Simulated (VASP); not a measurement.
SnO2 (space group P4_2/mnm, No. 136): the end point of a relaxation with VASP 6.6.1, VASP Kohn-Sham DFT of a periodic cell, RPBE with D3(BJ), VASP PAW PBE potentials, recommended.

```cif
data_structure
_symmetry_space_group_name_H-M 'P 1'
_symmetry_Int_Tables_number 1
_cell_length_a 4.7234
_cell_length_b 4.7234
_cell_length_c 3.1992
_cell_angle_alpha 90.000
_cell_angle_beta 90.000
_cell_angle_gamma 90.000
_cell_volume 71.38
loop_
_atom_site_label
_atom_site_type_symbol
_atom_site_fract_x
_atom_site_fract_y
_atom_site_fract_z
_atom_site_occupancy
Sn1 Sn 0.00000 0.00000 0.50000 1
Sn2 Sn 0.50000 0.50000 0.00000 1
O1 O 0.30536 0.69464 0.50000 1
O2 O 0.19464 0.19464 0.00000 1
O3 O 0.69464 0.30536 0.50000 1
O4 O 0.80536 0.80536 0.00000 1
```

Bonds are taken as O–Sn below 2.3 Å; no other contact counts. Simplification: prune 0- and 1-connected atoms, fold 2-connected ones into links.

Derive the underlying net.

The result is a binodal (3,6)-connected, three-periodic net: O is a 3-connected node; Sn is a 6-connected node, in the ratio 2:1. It is the rtl net, known from rutile. It is a single net, without interpenetration.

```
node  links  point symbol  coordination sequence
   O      3          4·6²             3 14 19 62
  Sn      6     4²·6¹⁰·8³             6 10 38 34
```

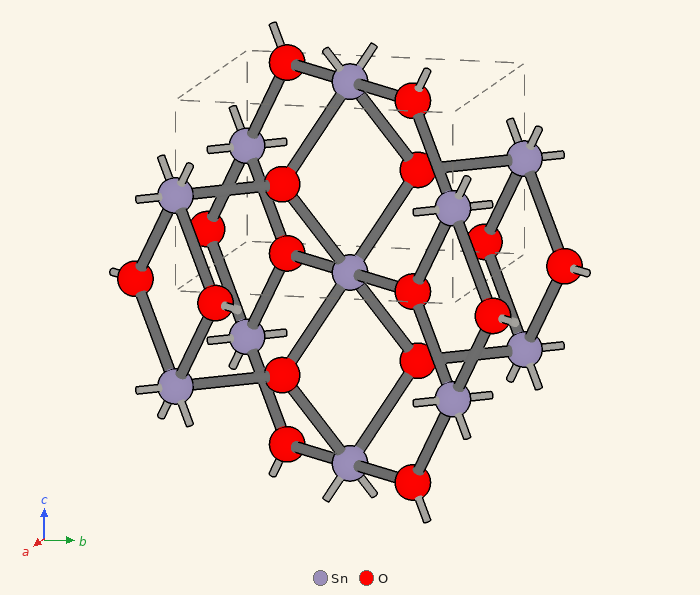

Nodes are coloured by element. Edges to nodes outside the piece are drawn as stubs.

The RPBE+D3(BJ) cell relaxation behind this (6 atoms in its input) took 7.2 min of wall time on one MPI rank of Intel Xeon Platinum 8488C (Sapphire Rapids). Launch command: `mpirun -np 1 vasp_std > vasp.out`. The host was shared with other jobs, which can slow a run.
